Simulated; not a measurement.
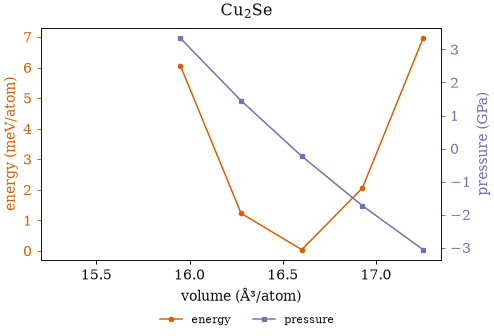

The plot gives the computed energy and pressure against volume for Cu₂Se, space group Fm-3m (No. 225).

Structure:
```xyz
3
Lattice="0.0000 2.9010 2.9010 2.9010 0.0000 2.9010 2.9010 2.9010 0.0000" Properties=species:S:1:pos:R:3 pbc="T T T"
Se    0.0000    0.0000    0.0000
Cu    1.4505    1.4505    1.4505
Cu    4.3515    4.3515    4.3515
```

Method: all-electron LAPW DFT, no spin polarisation; energies at scaled volumes of the given cell, shape and fractions fixed, counted from the fit's minimum, third-order Birch-Murnaghan fit. Level: PBE.

```csv
setting,value
k mesh,8×8×8
occupations,Fermi–Dirac
smearing width,0.05 eV
potentials,"all electron LAPW, scalar relativistic"
program settings,basis error eV/atom 0.001
```

The points at volume 15.30 Å³/atom and 15.63 Å³/atom are left out of the plot. What values does the calculation give there?

| volume (Å³/atom) | energy (meV/atom) | pressure (GPa) |
| --- | --- | --- |
| 15.30 | 28.46 | 7.87 |
| 15.63 | 14.97 | 5.47 |

Timing: the PBE equation of state behind this (3 atoms in its input) needed 73 s on 2 threads of Arm Neoverse V1. The host was shared, so the time is rough. The program was a development build.
